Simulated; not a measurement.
System: Al₄In₄CuSb₈ (cell with a defect).

The calculation's input:

```
crystal:
  lattice:
    - [-4.4775490539, -4.4775490539, -6.3307047644]
    - [4.4775490539, -4.4775490539, 6.3307047644]
    - [-4.4775490539, 4.4775490539, 6.3307047644]
  atoms:
    - { symbol: Al, position: [0.5, 1.0, 0.5] }
    - { symbol: Al, position: [0.5, 0.5, 1.0] }
    - { symbol: Al, position: [1.0, 1.0, 1.0] }
    - { symbol: Al, position: [1.0, 0.5, 0.5] }
    - { symbol: In, position: [0.0, 1.0, 0.5] }
    - { symbol: In, position: [0.0, 0.5, 1.0] }
    - { symbol: In, position: [0.5, 1.0, 1.0] }
    - { symbol: In, position: [0.5, 0.5, 0.5] }
    - { symbol: Sb, position: [0.25, 0.8667466709, 0.6167466709] }
    - { symbol: Sb, position: [0.25, 0.3667466709, 0.1167466709] }
    - { symbol: Sb, position: [0.75, 0.8667466709, 0.1167466709] }
    - { symbol: Sb, position: [0.75, 0.3667466709, 0.6167466709] }
    - { symbol: Sb, position: [0.25, 0.3832533291, 0.6332533291] }
    - { symbol: Sb, position: [0.25, 0.8832533291, 0.1332533291] }
    - { symbol: Sb, position: [0.75, 0.3832533291, 0.1332533291] }
    - { symbol: Sb, position: [0.75, 0.8832533291, 0.6332533291] }
    - { symbol: Cu, position: [-0.0188673238, 0.2377592325, 0.2441957889], spin: 1.0 }
basis:
  ecutwfc: 420
  xc_grid: 2
kpoints:
  mp_grid: { grid: [3, 3, 3], shift: [0.0, 0.0, 0.0] }
hamiltonian:
  xc: pbesol
scf:
  occupations: { method: gaussian, width: 0.02 }
output:
  forces: true
  stress: false
  eigenvalues: true
  populations: true
  write_density: true
  write_potential: true
  elf: true
  volumetric_format: npy
magnetization:
  spin_polarized: true
relax:
  adjacent_minimum: "off"
  f_tol: 0.02
  max_steps: 60
```

Run with:

```sh
dft run input.yaml --threads 4 --pin off --max-ram 8192MiB --backend cpu --events-out ev --progress --plain --runs-dir out
```

The fields are those of the relaxed geometry.

The program warned that a starting moment wasn't kept; spin-polarised, but the moments vanished.

The calculation used DFT PBEsol, scalar-relativistic, plane waves, PAW.

Question: Predict the valence pseudo-density and electron localisation function between the atoms.

Answer: Al–Sb (2.67 Å): the density is about 0.4 e/Å³ at the midpoint; the ELF peaks at about 0.90 between the atoms.
Cu–Sb (2.73 Å): ρ at the midpoint is about 0.3 e/Å³; the ELF is about 0.40 at the midpoint.
In–Sb (2.80 Å): ρ at the midpoint is about 0.36 e/Å³; the ELF peaks at about 0.65 between the atoms.
In–Cu (2.91 Å): the density is about 0.2 e/Å³ at the midpoint; the ELF is about 0.25 at the midpoint; no shared electron pair shows on this line.

Question: Metal or insulator at this level of theory?

Answer: It has no gap at the Fermi level at this level of theory.

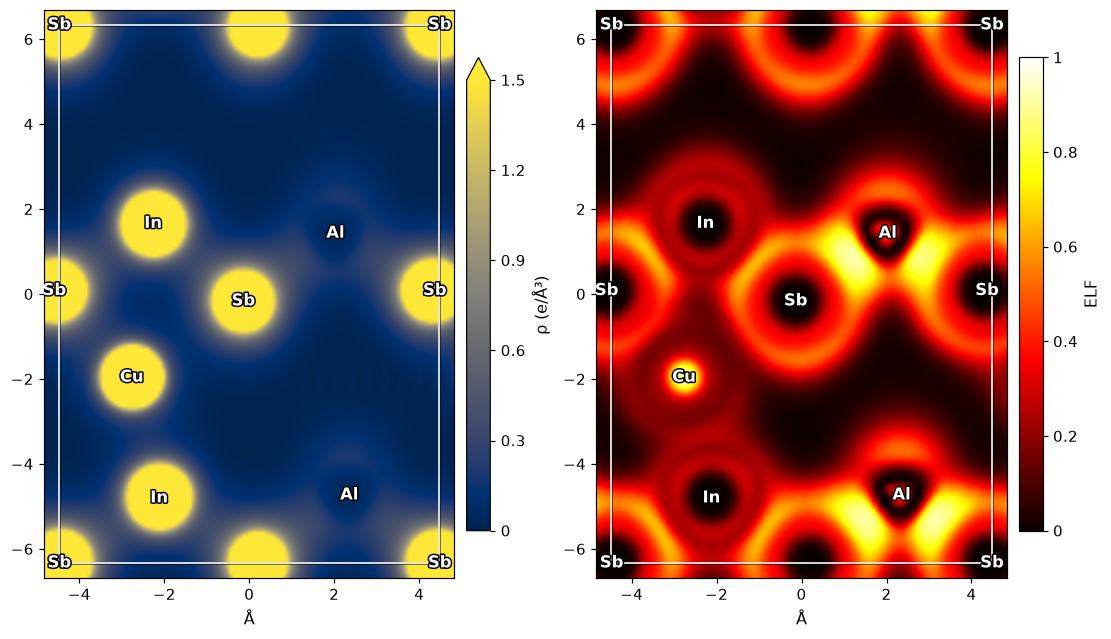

Computed valence pseudo-density and electron localisation function on the (011) plane of the calculation cell, in this order. Atoms just off the plane (Sb, 0.3 Å away) can leave unmarked features too.

Time and hardware: a run of the PBEsol relaxation behind this (17 atoms in its input) took 14 min on 4 threads of Arm Neoverse V2, with a peak memory of 2.4 GiB. The host was shared, and the program was a development build.
